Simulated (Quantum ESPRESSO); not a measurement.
**Run report: SnS$_{2}$, density-of-states run (part 2 of 2)**

The same run, continued: SnS$_{2}$ (P-3m1, 3 atoms in the cell); Kohn-Sham DFT of a periodic cell, LDA, PseudoDojo 0.4.1 SR LDA stringent, no spin polarisation (Quantum ESPRESSO 7.5); cutoff 1170.09 eV, 8×8×5 k-mesh, methfessel-paxton of 0.3 eV. The structure derives from an entry of the Crystallography Open Database. The settings are looser than a standard set-up, so the numbers are not reference values.

Geometry of the input (Å; fractional positions):
```
3.6390  0.0000  0.0000
-1.8195  3.1515  0.0000
0.0000  0.0000  5.8680
Sn 0.0000  0.0000  0.0000
S  0.6667  0.3333  0.7500
S  0.3333  0.6667  0.2500
```

**What the program printed, continued**
```
          k = 0.1250 0.2165 0.0000 (  6100 PWs)   bands (ev):

  -121.1621 -77.0781 -77.0779 -77.0708 -13.5749 -13.5313 -13.4860 -13.4806
   -13.4630  -6.0233  -4.0671   1.6041   4.4058   4.6963   6.4515   6.5553
     7.3297  10.2011  12.4063  12.4094  13.4450  14.7898  15.3591  17.3744
    17.6232

          k = 0.1250 0.2165 0.1240 (  6106 PWs)   bands (ev):

  -121.1621 -77.0781 -77.0779 -77.0708 -13.5750 -13.5314 -13.4861 -13.4805
   -13.4630  -5.9706  -4.1808   1.7644   4.4660   4.8125   6.1932   6.5559
     7.1689  10.1355  12.3491  12.6648  13.5614  14.5789  15.8407  16.5759
    17.7335

          k = 0.1250 0.2165 0.2481 (  6110 PWs)   bands (ev):

  -121.1621 -77.0781 -77.0780 -77.0708 -13.5751 -13.5315 -13.4861 -13.4804
   -13.4631  -5.8721  -4.3727   2.0282   4.5779   5.0953   5.8536   6.4325
     6.8155  10.0851  12.2600  13.2177  13.6080  14.4378  15.8653  16.7822
    17.2840

          k = 0.1250 0.3608 0.0000 (  6121 PWs)   bands (ev):

  -121.1621 -77.0784 -77.0780 -77.0708 -13.5994 -13.5254 -13.4966 -13.4678
   -13.4445  -5.3756  -3.7998   1.1059   3.4798   4.1338   5.3756   6.3646
     7.0584   9.7229  12.6513  13.2204  13.9130  14.2019  15.3756  17.7101
    18.5977

          k = 0.1250 0.3608 0.1240 (  6114 PWs)   bands (ev):

  -121.1621 -77.0784 -77.0780 -77.0708 -13.5994 -13.5254 -13.4966 -13.4677
   -13.4445  -5.3268  -3.8796   1.0567   3.6944   4.1711   5.5454   5.9880
     7.1001   9.5654  12.6833  13.1592  14.3417  14.5977  15.2891  17.2869
    17.4908

          k = 0.1250 0.3608 0.2481 (  6103 PWs)   bands (ev):

  -121.1621 -77.0783 -77.0780 -77.0708 -13.5995 -13.5255 -13.4965 -13.4677
   -13.4443  -5.2368  -4.0233   1.1079   3.5150   4.4903   5.5182   6.1381
     6.8595   9.5873  12.7491  13.2018  13.9154  14.6172  15.9420  16.9176
    17.3232

          k = 0.1250 0.5052 0.0000 (  6121 PWs)   bands (ev):

  -121.1621 -77.0785 -77.0781 -77.0707 -13.6183 -13.5244 -13.5038 -13.4485
   -13.4368  -4.6296  -3.7869   0.3765   3.0743   4.2743   4.6478   6.2315
     6.5570   9.2941  12.5250  13.0529  13.8219  14.7590  16.7561  17.8362
    19.6021

          k = 0.1250 0.5052 0.1240 (  6118 PWs)   bands (ev):

  -121.1621 -77.0785 -77.0781 -77.0707 -13.6183 -13.5243 -13.5040 -13.4484
   -13.4368  -4.5939  -3.8151   0.3087   3.0125   4.1220   5.0324   6.0651
     6.7907   9.2155  12.4544  13.3103  13.9097  14.3590  16.8545  17.7120
    18.4432

          k = 0.1250 0.5052 0.2481 (  6123 PWs)   bands (ev):

  -121.1621 -77.0785 -77.0781 -77.0707 -13.6187 -13.5244 -13.5041 -13.4483
   -13.4366  -4.5278  -3.8754   0.2775   2.7368   4.1700   5.1120   6.4587
     6.9189   9.2175  12.4822  13.1265  13.5797  14.2545  16.6316  18.0981
    18.1865

          k = 0.2500 0.4330 0.0000 (  6130 PWs)   bands (ev):

  -121.1621 -77.0784 -77.0782 -77.0707 -13.5980 -13.5415 -13.4893 -13.4672
   -13.4369  -4.6917  -3.7063   0.4280   3.3093   3.8602   4.9570   5.5335
     6.5966   9.4918  13.6822  13.8968  14.2312  14.4551  15.0693  17.4158
    19.3426

          k = 0.2500 0.4330 0.1240 (  6120 PWs)   bands (ev):

  -121.1621 -77.0784 -77.0782 -77.0707 -13.5980 -13.5415 -13.4893 -13.4671
   -13.4368  -4.6538  -3.7478   0.4363   3.1254   3.9019   4.7649   5.7738
     6.8656   9.7241  12.8574  13.7893  14.4301  14.6457  15.1653  17.3881
    18.3094

          k = 0.2500 0.4330 0.2481 (  6115 PWs)   bands (ev):

  -121.1621 -77.0784 -77.0782 -77.0707 -13.5982 -13.5415 -13.4893 -13.4670
   -13.4367  -4.5835  -3.8243   0.4498   2.9853   3.7442   4.5525   6.4491
     7.0238  10.0368  12.4010  13.2709  14.0779  15.0715  15.7381  16.8787
    17.0945

          k = 0.2500 0.5774 0.0000 (  6134 PWs)   bands (ev):

  -121.1621 -77.0785 -77.0783 -77.0707 -13.5933 -13.5523 -13.4858 -13.4591
   -13.4422  -4.1806  -3.8440   0.0492   3.4363   3.7888   4.3828   5.7656
     6.0991   9.2718  13.9294  13.9706  14.4293  14.8420  16.1728  16.8705
    19.7090

          k = 0.2500 0.5774 0.1240 (  6127 PWs)   bands (ev):

  -121.1621 -77.0785 -77.0783 -77.0707 -13.5933 -13.5524 -13.4856 -13.4591
   -13.4421  -4.1601  -3.8513   0.0643   3.2415   3.5756   4.2980   6.0738
     6.4981   9.5663  13.2032  13.7586  14.5072  14.5754  16.4514  17.0736
    18.5851

          k = 0.2500 0.5774 0.2481 (  6135 PWs)   bands (ev):

  -121.1621 -77.0785 -77.0783 -77.0707 -13.5936 -13.5525 -13.4858 -13.4592
   -13.4418  -4.1229  -3.8670   0.0892   2.9839   3.3550   4.0874   6.7279
     6.9878  10.0406  12.6034  12.8224  14.1887  15.1587  16.1648  17.2889
    17.6296

          k = 0.0000 0.1443-0.1240 (  6101 PWs)   bands (ev):

  -121.1621 -77.0780 -77.0779 -77.0708 -13.5594 -13.5395 -13.4913 -13.4773
   -13.4701  -6.3190  -4.4064   1.9130   5.2993   6.1274   6.1796   7.0284
     7.2402  10.1739  11.5217  12.5240  12.7605  15.1872  16.2474  17.0261
    17.2339

          k = 0.0000 0.1443-0.2481 (  6103 PWs)   bands (ev):

  -121.1621 -77.0780 -77.0779 -77.0708 -13.5595 -13.5395 -13.4911 -13.4774
   -13.4702  -6.2180  -4.6171   2.4332   5.2206   6.0183   6.1875   6.5015
     7.1629  10.2843  11.6317  12.7356  12.7942  14.9981  15.9074  16.6756
    17.4515

          k = 0.0000 0.2887-0.1240 (  6114 PWs)   bands (ev):

  -121.1621 -77.0782 -77.0780 -77.0708 -13.5883 -13.5220 -13.4949 -13.4674
   -13.4626  -5.8043  -4.0909   1.7105   3.6596   5.1054   5.4573   7.1252
     7.1703   9.9626  11.8623  13.1889  13.3008  14.1317  16.1910  17.3840
    17.9272

          k = 0.0000 0.2887-0.2481 (  6108 PWs)   bands (ev):

  -121.1621 -77.0782 -77.0780 -77.0708 -13.5885 -13.5221 -13.4947 -13.4673
   -13.4627  -5.7072  -4.2707   1.8328   3.8507   5.4066   5.5494   6.4329
     7.0032   9.7348  12.1660  13.3005  13.4994  14.3522  16.2066  17.2073
    17.7192

          k = 0.0000 0.4330-0.1240 (  6111 PWs)   bands (ev):

  -121.1621 -77.0785 -77.0780 -77.0708 -13.6197 -13.5142 -13.5071 -13.4461
   -13.4450  -5.0568  -3.8454   0.8426   2.8677   4.6424   4.9614   6.9471
     7.0126   9.1317  11.7923  13.2067  13.5302  13.8273  17.2084  18.6077
    19.3686

          k = 0.0000 0.4330-0.2481 (  6109 PWs)   bands (ev):

  -121.1621 -77.0785 -77.0780 -77.0708 -13.6198 -13.5142 -13.5072 -13.4460
   -13.4450  -4.9729  -3.9539   0.7598   2.7995   5.0587   5.2188   6.6713
     6.8098   9.0569  11.8662  12.9348  13.8705  13.9497  17.6670  18.3864
    18.8463

          k =-0.1250 0.3608-0.1240 (  6114 PWs)   bands (ev):

  -121.1621 -77.0784 -77.0780 -77.0708 -13.5995 -13.5255 -13.4965 -13.4677
   -13.4444  -5.3280  -3.8831   1.1904   3.2378   4.4856   5.1434   6.4440
     7.1196   9.8836  12.3254  13.3780  13.5367  14.1210  15.8220  17.5497
    18.4831

          k =-0.1250 0.3608-0.2481 (  6103 PWs)   bands (ev):

  -121.1621 -77.0783 -77.0780 -77.0708 -13.5995 -13.5254 -13.4965 -13.4676
   -13.4444  -5.2377  -4.0251   1.1898   3.2800   4.6830   5.2117   6.4513
     6.8402   9.8467  12.2958  13.4021  13.7268  14.1469  16.6137  16.7591
    17.8077

          k =-0.1250 0.5052-0.1240 (  6118 PWs)   bands (ev):

  -121.1621 -77.0785 -77.0781 -77.0707 -13.6185 -13.5244 -13.5038 -13.4484
   -13.4367  -4.5937  -3.8212   0.3846   2.8117   4.3305   4.7280   6.3717
     6.7562   9.3519  12.3884  13.2799  13.6663  14.0388  17.0201  18.3705
    19.0401

          k =-0.1250 0.5052-0.2481 (  6123 PWs)   bands (ev):

  -121.1621 -77.0785 -77.0781 -77.0707 -13.6187 -13.5244 -13.5041 -13.4483
   -13.4367  -4.5274  -3.8796   0.3244   2.6318   4.2503   4.9911   6.5337
     6.9601   9.3782  12.1868  13.1599  13.5910  14.0518  17.0537  17.9233
    18.4449

     the Fermi energy is     8.0152 ev

!    total energy              =    -487.30526869 Ry
     estimated scf accuracy    <          1.3E-11 Ry
     smearing contrib. (-TS)   =       0.00004633 Ry
     internal energy E=F+TS    =    -487.30531502 Ry

     The total energy is F=E-TS. E is the sum of the following terms:
     one-electron contribution =    -398.43623336 Ry
     hartree contribution      =     200.66543601 Ry
     xc contribution           =     -66.32447291 Ry
     ewald contribution        =    -223.21004476 Ry

     convergence has been achieved in  10 iterations

     Forces acting on atoms (cartesian axes, Ry/au):

     atom    1 type  1   force =    -0.00000000    0.00000000    0.00000000
     atom    2 type  2   force =    -0.00000000   -0.00000000   -0.00034702
     atom    3 type  2   force =     0.00000000    0.00000000    0.00034702

     Total force =     0.000491     Total SCF correction =     0.000005

     Computing stress (Cartesian axis) and pressure

          total   stress  (Ry/bohr**3)                   (kbar)     P=      -15.73
  -0.00010549  -0.00000000   0.00000000          -15.52       -0.00        0.00
  -0.00000000  -0.00010549   0.00000000           -0.00      -15.52        0.00
   0.00000000   0.00000000  -0.00010973            0.00        0.00      -16.14

=------------------------------------------------------------------------------=
   JOB DONE.
=------------------------------------------------------------------------------=
```

**File nscf.out**
```
This program is part of the open-source Quantum ESPRESSO suite
     for quantum simulation of materials; please cite
         "P. Giannozzi et al., J. Phys.:Condens. Matter 21 395502 (2009);
         "P. Giannozzi et al., J. Phys.:Condens. Matter 29 465901 (2017);
         "P. Giannozzi et al., J. Chem. Phys. 152 154105 (2020);
          URL
     in publications or presentations arising from this work. More details at

     Atomic positions and unit cell read from directory:
     ./tmp/pwscf.save/

     Message from routine setup:
     using ibrav=0 with symmetry is DISCOURAGED, use correct ibrav instead
     [opt_tetra]  Optimized tetrahedron method is used.

     G-vector sticks info
     --------------------
     sticks:   dense  smooth     PW     G-vecs:    dense   smooth      PW
     Sum        1135    1135    313                49007    49007    7511

     Using Slab Decomposition

     bravais-lattice index     =            0
     lattice parameter (alat)  =       6.8767  a.u.
     unit-cell volume          =     454.1313 (a.u.)^3
     number of atoms/cell      =            3
     number of atomic types    =            2
     number of electrons       =        34.00
     number of Kohn-Sham states=           25
     kinetic-energy cutoff     =      86.0000  Ry
     charge density cutoff     =     344.0000  Ry
     Exchange-correlation= SLA  PW   NOGX NOGC
                           (   1   4   0   0   0   0   0)

     celldm(1)=   6.876713  celldm(2)=   0.000000  celldm(3)=   0.000000
     celldm(4)=   0.000000  celldm(5)=   0.000000  celldm(6)=   0.000000

     crystal axes: (cart. coord. in units of alat)
               a(1) = (   1.000000   0.000000   0.000000 )
               a(2) = (  -0.500000   0.866025   0.000000 )
               a(3) = (   0.000000   0.000000   1.612531 )

     reciprocal axes: (cart. coord. in units 2 pi/alat)
               b(1) = (  1.000000  0.577350 -0.000000 )
               b(2) = (  0.000000  1.154701  0.000000 )
               b(3) = (  0.000000 -0.000000  0.620143 )

     PseudoPot. # 1 for Sn read from file:
     Sn.upf
     Pseudo is Norm-conserving + core correction, Zval = 22.0
     Generated using ONCVPSP code by D. R. Hamann
     Using radial grid of 1608 points,  6 beta functions with:
                l(1) =   0
                l(2) =   0
                l(3) =   1
                l(4) =   1
                l(5) =   2
                l(6) =   2

     PseudoPot. # 2 for S  read from file:
     S.upf
     Pseudo is Norm-conserving + core correction, Zval =  6.0
     Generated using ONCVPSP code by D. R. Hamann
     Using radial grid of 1132 points,  6 beta functions with:
                l(1) =   0
                l(2) =   0
                l(3) =   1
                l(4) =   1
                l(5) =   2
                l(6) =   2

     atomic species   valence    mass     pseudopotential
     Sn               22.00   118.71000     Sn( 1.00)
     S                 6.00    32.06000     S ( 1.00)

     12 Sym. Ops., with inversion, found

   Cartesian axes

     site n.     atom                  positions (alat units)
         1        Sn     tau(   1) = (   0.0000000   0.0000000   0.0000000  )
         2        S      tau(   2) = (   0.5000000   0.2886751   1.2093982  )
         3        S      tau(   3) = (  -0.0000000   0.5773503   0.4031327  )

     number of k points=   131 (tetrahedron method)

     Number of k-points >= 100: set verbosity='high' to print them.

     Dense  grid:    49007 G-vectors     FFT dimensions: (  45,  45,  72)

     The potential is recalculated from file :
     ./tmp/pwscf.save/charge-density

     Starting wfcs are   21 randomized atomic wfcs +    4 random wfcs

     Band Structure Calculation
     Davidson diagonalization with overlap

     ethr =  2.94E-11,  avg # of iterations = 38.5

     End of band structure calculation

     Number of k-points >= 100: set verbosity='high' to print the bands.

     the Fermi energy is     8.3324 ev
     (compare with:     8.0152 eV, computed in scf)

=------------------------------------------------------------------------------=
   JOB DONE.
=------------------------------------------------------------------------------=
```

**File dos.out**
```
This program is part of the open-source Quantum ESPRESSO suite
     for quantum simulation of materials; please cite
         "P. Giannozzi et al., J. Phys.:Condens. Matter 21 395502 (2009);
         "P. Giannozzi et al., J. Phys.:Condens. Matter 29 465901 (2017);
         "P. Giannozzi et al., J. Chem. Phys. 152 154105 (2020);
          URL
     in publications or presentations arising from this work. More details at

     ./tmp/pwscf.save/

     IMPORTANT: XC functional enforced from input :
     Exchange-correlation= PW
                           (   1   4   0   0   0   0   0)
     Any further DFT definition will be discarded
     Please, verify this is what you really want

     G-vector sticks info
     --------------------
     sticks:   dense  smooth     PW     G-vecs:    dense   smooth      PW
     Sum        1135    1135    313                49007    49007    7511

     Using Slab Decomposition

     Optimized tetrahedron method used

     [opt_tetra]  Optimized tetrahedron method is used.

=------------------------------------------------------------------------------=
   JOB DONE.
=------------------------------------------------------------------------------=
```

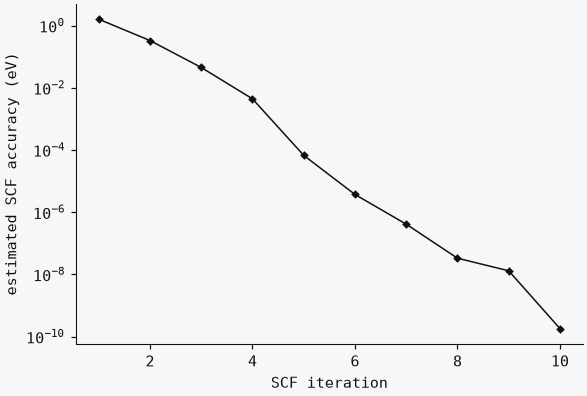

Convergence of the self-consistent field: estimated SCF accuracy against the iteration. The field takes 10 iterations in all.

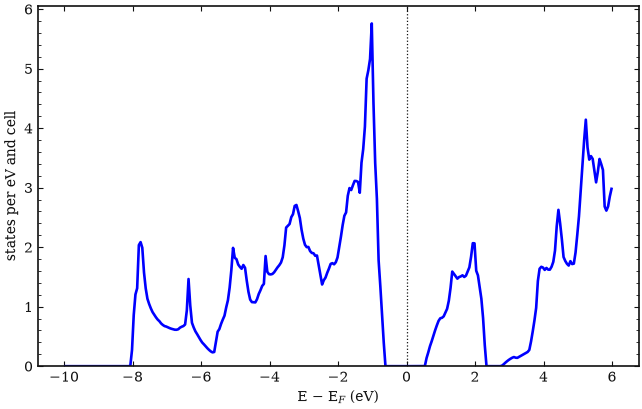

Density of states from the levels on the mesh of the run, whose fine structure reflects that mesh, with energies from the Fermi level of the run. At the top of the window the curve may fall because the computed bands end.

The Quantum ESPRESSO run behind this (3 atoms in its input) took 6.3 min on one thread of Arm Neoverse V1. The host was shared with other jobs, which can slow a run.
